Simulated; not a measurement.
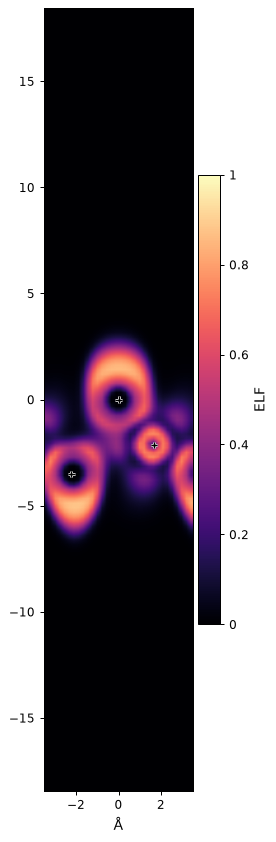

The electron localisation function on a plane through atoms (crosses mark nuclei in the plane).

These are results of DFT r2SCAN, scalar-relativistic, plane waves, PAW, not measurements.

Candidates:
A. Te2Mo, a = 6.36 Å, b = 3.48 Å, c = 36.18 Å, α = 90.00°, β = 90.14°, γ = 90.00°. Space group P2₁/m; a cell that goes back to a database of computed crystals (as listed there, or changed since), not necessarily the ambient phase; computed without spin polarisation.
B. HfO2, a = 5.11 Å, b = 5.18 Å, c = 5.30 Å, α = 90.00°, β = 99.46°, γ = 90.00°. Space group P2₁/c.

### Which system is this?

Candidate A: Te2Mo on the (010) plane of the conventional cell, which holds Te and Mo. Te–Mo (2.71 Å): the ELF is about 0.45 at the midpoint.

Timing: of two timed runs behind this, the shorter needed 3.8 min of wall time and the longer 6.3 min, on 1 to 2 threads of Intel Xeon Platinum 8259CL (Skylake/Cascade Lake) or Intel Xeon Platinum 8488C (Sapphire Rapids). Shared hosts; development build.
